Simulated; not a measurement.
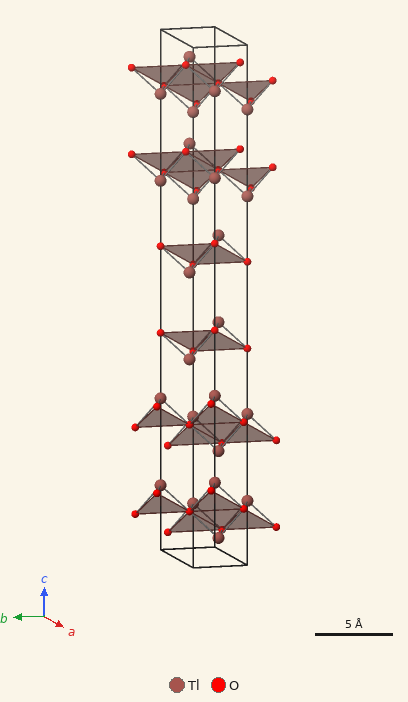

**Figure 1.** The structure as given in the input (polyhedral view of the cell 3 times as large as that of the calculation, set on its symmetry axes, seen at an oblique angle; polyhedra are completed across the faces of the cell). An atom can appear more than once, as a periodic image.

Tl2O: density-of-states calculation (part 1 of 2)

- system: Tl2O (6 atoms in the cell)
- method: DFT HSE06 form with screening 0.1 1/A, scalar-relativistic, plane waves, PAW, no spin polarisation

The structure derives from an entry of the Crystallography Open Database.

### Input
```yaml
crystal:
  lattice:
    - [1.7744190788, 1.0244613328, 12.3809675506]
    - [-1.7744190788, 1.0244613328, 12.3809675506]
    - [0.0, -2.0489226656, 12.3809675506]
  atoms:
    - { symbol: Tl, position: [0.2908577016, 0.2908577016, 0.2908577016] }
    - { symbol: Tl, position: [0.7091422984, 0.7091422984, 0.7091422984] }
    - { symbol: Tl, position: [0.1238596645, 0.1238596645, 0.1238596645] }
    - { symbol: Tl, position: [0.8761403355, 0.8761403355, 0.8761403355] }
    - { symbol: O, position: [0.4166461047, 0.4166461047, 0.4166461047] }
    - { symbol: O, position: [0.5833538953, 0.5833538953, 0.5833538953] }
basis:
  ecutwfc: 420
  ecutrho_ratio: 4
kpoints:
  mp_grid: { grid: [4, 4, 4] }
hamiltonian:
  xc: { preset: hse06, exx: { coeff: 0.25, omega: 0.1 } }
scf:
  occupations: { method: gaussian, width: 0.05 }
  n_extra_bands: 16
output:
  forces: true
  stress: true
  eigenvalues: true
  populations: true
  dos: { projected: true, de: 0.02 }
  write_density: true
  write_potential: true
  elf: true
  volumetric_format: npy
```

Command:
```bash
dft run input.yaml --threads 4 --pin off --max-ram 8192MiB --backend cpu --events-out ev --progress --plain --runs-dir out
```

### Output
```
Warning: output.stress: scf.convergence.dr2_threshold = 1e-7 eV (the SCF's general default) is looser than the 6e-10 eV advised for a printed stress (1e-10 eV for each atom of the cell: 6). What an SCF threshold leaves in a stress goes as its square root, and in the free energy as the threshold itself, and one threshold admits the most on a small cell: of the crystals measured, under no hybrid functional and no lock of the moments, on runs that ended without the residual-converged pass, on stresses that held no estimate of that error, the worst erred by over 100 MPa in a component at 1e-7 eV an atom and by under 5 at 1e-10. Set scf.convergence.dr2_threshold to 6e-10 eV or tighter. The threshold is an SCF's pass mark: one that does not reach it within its budget of iterations ends unconverged, or closes short of it on a stop that the run arms, and scf.convergence.dr2_threshold's page says what that costs each kind of run
Warning: output.stress: scf.exx.energy_threshold = 1e-6 eV is looser than the 6e-8 eV advised for a stress under a hybrid functional (1e-8 eV for each atom of the cell: 6). Every SCF of the exchange loop can meet its threshold on dr2 while the loop round them stops early: no threshold on dr2 bounds what that leaves in the stress. Set scf.exx.energy_threshold to 6e-8 eV or tighter. The threshold is the loop's pass mark: a loop that does not reach it within its budget of cycles ends unconverged, and scf.exx.energy_threshold's page has the law
basis.fft_grid_basis auto: the FFT boxes are laid along the combinations [[1, -1, 0], [0, 1, 0], [0, -1, 1]] of the cell's own vectors, 3.549, 12.549 and 3.549 Å long. The dense box has 24×90×24 points. Along the cell's own vectors, as sized, it would have 90×90×90, 14.06 times as many. Of the 12 symmetry operations that the crystal satisfies within crystal.symmetry.tolerance (time reversal apart; of a slab, those that keep its plane) the dense box along the cell's own vectors carries 12, and the one as laid loses 8 of those. basis.fft_grid_basis: typed keeps the cell's own vectors: state it where this run's energies or levels are differenced outside the engine with another run's, or held beside a run that keeps those vectors. Those combinations have planes normal to reciprocal vector 3, as the cell's own vectors have. Each planar average written beside output.write_density, output.write_potential has a row for each plane of the box: 24. The volumetric files lie along those combinations, not along the cell's own vectors: a cube or XSF file states them, and fields.json those of NumPy files.
scf.n_extra_bands = 16 over 32 filled bands (N_el = 64.0): the run solves 48 bands
exact exchange: scf.exx.singularity resolves to wigner_seitz, which cuts the screened interaction at the faces of the exchange supercell's Wigner-Seitz cell, so that each pair interacts once, at the shortest of its separations (the periodic images that this leaves out come, for a point-like exchange hole, to about 0.068 eV on a filled level). The cut falls within the interaction's reach, and what an exchange supercell this small leaves in the energy, the band gaps and, where it is computed, the pressure is not bounded here. The exchange supercell (the smallest cell that an SCF of this deck is solved on times the 4×4×4 mesh of the exchange sum) has its nearest image at L = 14.20 Å, 1.42 times the interaction's range 1/ω = 10.00 Å. A denser mesh of the exchange sum (kpoints.mp_grid; where a k-mesh is refused, the cell repeated along its short axes), shrinks what is left. The k-mesh (kpoints.mp_grid) can leave an error of its own, as it does under a semilocal functional: two runs of this structure under PBE, one on that k-mesh and one on a denser one or on the cell repeated (per cell), show about how large it is in the energy; in a metal the hybrid's can be larger than they show. Converge the k-mesh under the hybrid itself. See scf.exx.q_mesh
Engine: dft, aarch64-unknown-linux-gnu
Pseudopotentials: kind: paw
Pseudopotential: Tl, paw, valence charge 13, recommended cutoff 420 eV (normal), Tl.paw
Pseudopotential: O, paw, valence charge 6, recommended cutoff 420 eV (normal), O.paw
Functional definition: unnamed
  parameter a_1 = 0.25
  parameter omega_1 = 0.1/angstrom
  exchange = pbe_x + (-a_1)*pbe_x_sr(omega_1) + a_1*exact_x_sr(omega_1)
  correlation = pbe_c
Crystal: 6 atoms, lattice volume = 135.039 Å³
Basis set: ecut = 420 eV, 2627 PW (Γ), FFT grids on a1−a2, a2, −a2+a3, exchange–correlation on 48×180×48 points (8 copies of the dense FFT grid, shifted against one another)
Bands: 48, of which v1, the nominal top of the filled ones, is band 32 counted from 1 (31 counted from 0)
Symmetry: 12 space group operations
Space group: R-3m (ITA 166), of the structure as read, at distance tolerance 5.1e-5 Å
k-points: 13 of 64
Non-local potential: Tl, projectors of the file, l = 0: 2, l = 1: 2, l = 2: 2, l = 3: 1
Non-local potential: O, projectors of the file, l = 0: 2, l = 1: 2, l = 2: 1
PAW form: soft (Blöchl's): semilocal exchange-correlation on the pseudo side does not see the compensation charge
PAW frozen core: Tl, regenerated for the run's functional, and the local potential with it (the file was generated under x = pbe(κ = 0.804, μ = 0.2195149727645171), c = pbe(β = 0.06672455060314922))
PAW frozen core: O, regenerated for the run's functional, and the local potential with it (the file was generated under x = pbe(κ = 0.804, μ = 0.2195149727645171), c = pbe(β = 0.06672455060314922))
PAW one-centre angular grid: Tl, 590 points (default); XC on 64 Gauss nodes
PAW one-centre angular grid: O, 110 points (default); XC on 96 Gauss nodes
Initial density: superposition of atomic densities (neutral atoms: chi_scale 0, normalization atom), corrected by the library's trained network
Initial wavefunctions: pseudopotential atomic-orbital guess
Functional: x = pbe(κ = 0.804, μ = 0.2195149727645171), c = pbe(β = 0.06672455060314922), warm-up for x = pbe(κ = 0.804, μ = 0.2195149727645171) + 0.25 (exact − pbe) at short range (hse, ω = 0.1 Å⁻¹), c = pbe(β = 0.06672455060314922)
SCF iter   1: F=—  HF=-46909.774766 eV  |F-HF|=—  |Δ(HF+E_count)|=         —  Δρ=3.04e-3  dr2=1.57e-2  ethr=1.77e-3  ⟨swp⟩=13.1  Hψ=2913  notcnv=0
preconditioner: auto → none  [insulator: Δε(μ)=0.354 eV  Ē_g=15.477 eV  σ=0.050 eV  W_gap=1.00  n_scr=38 (ndim 8)  ℏωp=25.6 eV  f_vac=0.006  D(μ)=0.00/eV (n_scr^D=0)]
SCF iter   2: F=—  HF=-46909.774376 eV  |F-HF|=—  |Δ(HF+E_count)|=   3.90e-4  Δρ=1.28e-3  dr2=4.93e-3  ethr=2.46e-5  ⟨swp⟩=5.5  Hψ=1446  notcnv=0  defer=12
SCF iter   3: F=—  HF=-46909.774379 eV  |F-HF|=—  |Δ(HF+E_count)|=   2.86e-6  Δρ=6.48e-4  dr2=3.52e-3  ethr=7.70e-6  ⟨swp⟩=3.8  Hψ=1149  notcnv=0  defer=10
iter 4 solved again at ethr=3.27e-8 eV; its pass at ethr=5.49e-6 eV (dr2=2.09e-5 eV) is discarded
SCF iter   4: F=—  HF=-46909.773965 eV  |F-HF|=—  |Δ(HF+E_count)|=   4.14e-4  Δρ=1.59e-4  dr2=2.38e-5  ethr=3.27e-8  ⟨swp⟩=4.0  Hψ=2737  notcnv=0
SCF iter   5: F=-46909.773974 eV  HF=-46909.773974 eV  |F-HF|=6.69e-7  |Δ(HF+E_count)|=   9.60e-6  Δρ=6.22e-5  dr2=6.73e-6  ethr=3.27e-8  ⟨swp⟩=3.0  Hψ=1394  notcnv=0
SCF 1 stopped early in 5 iterations: F = -46909.773974 eV  dr2 = 6.73e-6
  greatest PAW one-centre occupation: 0.966 electrons in one spin orbital (limit 2), on the Tl atom at site 3 (counted from 0), in its partial waves of l = 2
Initial density: handed on by an earlier stage of this run
Initial wavefunctions: those handed on with the density
Functional: x = pbe(κ = 0.804, μ = 0.2195149727645171) + 0.25 (exact − pbe) at short range (hse, ω = 0.1 Å⁻¹), c = pbe(β = 0.06672455060314922)
Exchange kernel: α = 0.2500, screened, ω = 0.1000 Å⁻¹, Wigner–Seitz truncation, v(0) = 3173.1431 eV·Å³, q-mesh 4×4×4, nearest image of the exchange supercell L = 14.20 Å, pair-density grid 24×90×24, without the augmentation charges, whose exchange is taken in its separable form by FFT convolution over the k-point mesh (the finest that the files' search goes to), smooth part of the exact exchange by density-matrix convolution
Frozen-core exchange: fock
SCF iter   1: F=—  HF=-46922.738491 eV  |F-HF|=—  |Δ(HF+E_count)|=         —  Δρ=8.57e-3  dr2=1.53e-1  ethr=1.05e-7  ⟨swp⟩=11.2  Hψ=3761  notcnv=0
preconditioner: auto → none  [insulator: Δε(μ)=1.243 eV  Ē_g=17.950 eV  σ=0.050 eV  W_gap=1.00  n_scr=38 (ndim 8)  ℏωp=25.6 eV  f_vac=0.003  D(μ)=0.00/eV (n_scr^D=0)]
SCF iter   2: F=—  HF=-46922.728667 eV  |F-HF|=—  |Δ(HF+E_count)|=   9.82e-3  Δρ=1.04e-2  dr2=1.64e-1  ethr=1.05e-7  ⟨swp⟩=6.0  Hψ=2750  notcnv=0
SCF iter   3: F=—  HF=-46922.700700 eV  |F-HF|=—  |Δ(HF+E_count)|=   2.80e-2  Δρ=2.34e-3  dr2=1.62e-2  ethr=1.05e-7  ⟨swp⟩=5.0  Hψ=2635  notcnv=0
SCF iter   4: F=—  HF=-46922.727840 eV  |F-HF|=—  |Δ(HF+E_count)|=   2.71e-2  Δρ=1.91e-3  dr2=6.92e-3  ethr=1.05e-7  ⟨swp⟩=5.0  Hψ=2261  notcnv=0
SCF iter   5: F=—  HF=-46922.726184 eV  |F-HF|=—  |Δ(HF+E_count)|=   1.66e-3  Δρ=4.29e-4  dr2=2.93e-4  ethr=1.05e-7  ⟨swp⟩=4.0  Hψ=1835  notcnv=0
SCF iter   6: F=—  HF=-46922.726798 eV  |F-HF|=—  |Δ(HF+E_count)|=   6.14e-4  Δρ=3.95e-4  dr2=3.65e-4  ethr=1.05e-7  ⟨swp⟩=4.0  Hψ=1563  notcnv=0
SCF iter   7: F=—  HF=-46922.726742 eV  |F-HF|=—  |Δ(HF+E_count)|=   5.63e-5  Δρ=7.26e-5  dr2=7.81e-5  ethr=1.05e-7  ⟨swp⟩=3.1  Hψ=1408  notcnv=0
SCF iter   8: F=-46922.726730 eV  HF=-46922.726730 eV  |F-HF|=2.60e-7  |Δ(HF+E_count)|=   1.16e-5  Δρ=4.19e-5  dr2=3.96e-6  ethr=1.01e-7  ⟨swp⟩=2.2  Hψ=1045  notcnv=0
SCF 2 stopped early in 8 iterations: F = -46922.726730 eV  dr2 = 3.96e-6
  Residual-converged pass: ⟨swp⟩=4.0  Hψ=1727  notcnv=0  max |occ|·‖R‖ = 5.5e-6 eV (tolerance 6.7e-6 eV)  dr2=4.01e-6  dr2_onsite=3.78e-7  max |Δocc| = 3.1e-65
  greatest PAW one-centre occupation: 0.969 electrons in one spin orbital (limit 2), on the Tl atom at site 3 (counted from 0), in its partial waves of l = 2
hybrid outer 1: dexx = +3.174e-2 eV, tail = 4.37e-5 eV
Exchange kernel: α = 0.2500, screened, ω = 0.1000 Å⁻¹, Wigner–Seitz truncation, v(0) = 3173.1431 eV·Å³, q-mesh 4×4×4, nearest image of the exchange supercell L = 14.20 Å, pair-density grid 24×90×24, without the augmentation charges, whose exchange is taken in its separable form by FFT convolution over the k-point mesh (the finest that the files' search goes to), smooth part of the exact exchange by density-matrix convolution
Frozen-core exchange: fock
SCF iter   1: F=—  HF=-46922.726132 eV  |F-HF|=—  |Δ(HF+E_count)|=         —  Δρ=1.03e-4  dr2=1.67e-5  ethr=3.41e-7  ⟨swp⟩=6.5  Hψ=1577  notcnv=0
preconditioner: auto → none  [insulator: Δε(μ)=1.170 eV  Ē_g=17.867 eV  σ=0.050 eV  W_gap=1.00  n_scr=38 (ndim 8)  ℏωp=25.6 eV  f_vac=0.003  D(μ)=0.00/eV (n_scr^D=0)]
SCF iter   2: F=—  HF=-46922.726128 eV  |F-HF|=—  |Δ(HF+E_count)|=   3.78e-6  Δρ=1.82e-5  dr2=4.36e-7  ethr=2.40e-8  ⟨swp⟩=3.0  Hψ=1165  notcnv=0
SCF iter   3: F=—  HF=-46922.726129 eV  |F-HF|=—  |Δ(HF+E_count)|=   9.19e-7  Δρ=9.65e-6  dr2=1.14e-7  ethr=3.41e-10  ⟨swp⟩=4.4  Hψ=1666  notcnv=0  defer=1
SCF iter   4: F=—  HF=-46922.726129 eV  |F-HF|=—  |Δ(HF+E_count)|=   1.80e-8  Δρ=1.81e-6  dr2=7.61e-9  ethr=1.31e-10  ⟨swp⟩=3.1  Hψ=1177  notcnv=0
SCF iter   5: F=—  HF=-46922.726129 eV  |F-HF|=—  |Δ(HF+E_count)|=   2.35e-8  Δρ=1.01e-6  dr2=2.17e-9  ethr=7.89e-12  ⟨swp⟩=4.3  Hψ=1633  notcnv=0  defer=3
SCF iter   6: F=-46922.726129 eV  HF=-46922.726129 eV  |F-HF|=1.02e-10  |Δ(HF+E_count)|=   2.85e-9  Δρ=3.49e-7  dr2=2.08e-10  ethr=2.35e-12  ⟨swp⟩=3.5  Hψ=1267  notcnv=0  defer=5
SCF 3 converged in 6 iterations: F = -46922.726129 eV  dr2 = 2.08e-10
  Residual-converged pass: ⟨swp⟩=3.0  Hψ=1176  notcnv=0  max |occ|·‖R‖ = 6.8e-7 eV (tolerance 6.8e-7 eV)  dr2=2.10e-10  dr2_onsite=2.95e-11  max |Δocc| = 6.7e-70
```

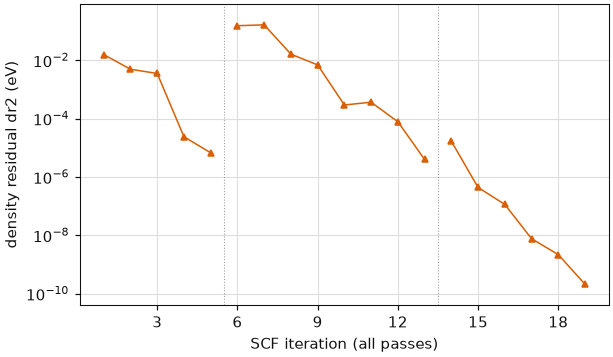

**Figure 2.** Convergence of the self-consistent field: density residual dr2 against the SCF iteration. The run starts with a semilocal functional; after that each stretch between dotted lines is one SCF of the hybrid functional between two exact rebuilds of the exchange operator by the outer loop. Early passes are stopped at a loose threshold. The passes take 5, 8 and 6 iterations.

The run behind this (6 atoms in its input) took 65 s on 4 threads of Arm Neoverse N1, with a peak memory of 2.3 GiB. The host was shared, so the time is rough. The program was a development build.
